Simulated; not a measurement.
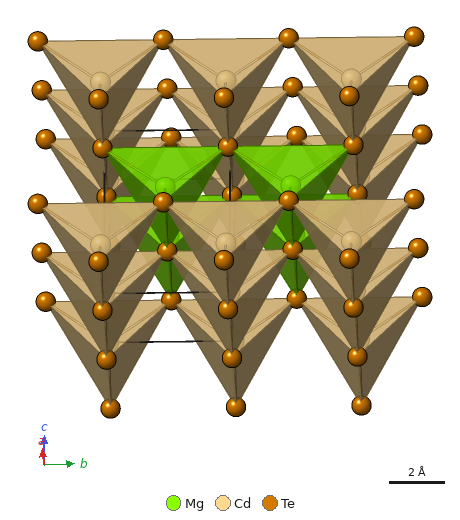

The starting point is a crystal of MgCdTe2 (built on the database structure type) at its r2SCAN-relaxed geometry. The picture is a polyhedral view of the cell of the calculation, repeated 2 × 2 × 1 with one cell outlined, seen from a free direction.

Computed with DFT, r2SCAN, plane waves, PAW. (plane-wave cutoff 500 eV; k-point mesh 6 × 6 × 4; occupations fixed; no spin polarisation)

Change: The cell is strained by 0.0 % along c and −3.5 % across it (volume −6.8 %). The atoms were relaxed with r2SCAN under that strain, and this is a single point on that geometry.

Question: What does the calculation give for the changed structure?

Answer: The energy rises by 23.3 meV per atom. The pressure goes from 0.0 to 3.2 GPa. The principal stresses (compression positive) are 2.8 GPa along c and 3.4 GPa across it. The forces stay under 0.01 eV/Å. The band gap goes from 2.00 to 2.23 eV. Some distances before and after: Mg–Te 2.798 → 2.730 Å, Cd–Te 2.841 → 2.779 Å. The space group stays P-4m2 (No. 115).

The changed structure in the same view:

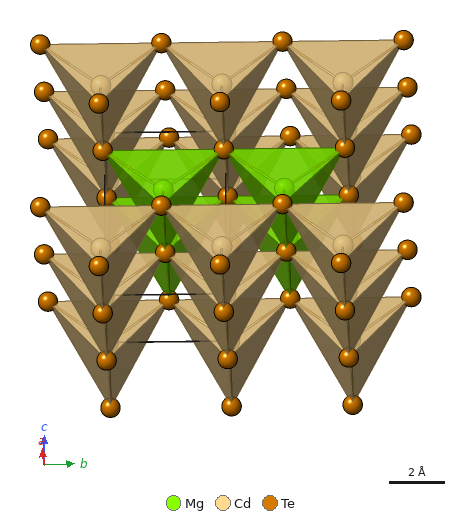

Time and hardware: two timed runs behind this (r2SCAN single point; inputs of 4 atoms) needed 12 s of wall time each, on 4 threads of Arm Neoverse V1. Launch command: `dft run input.yaml --threads 4 --pin off --max-ram 4608MiB --backend cpu --events-out ev --progress --plain --runs-dir out`. The hosts were shared, and the program was a development build.
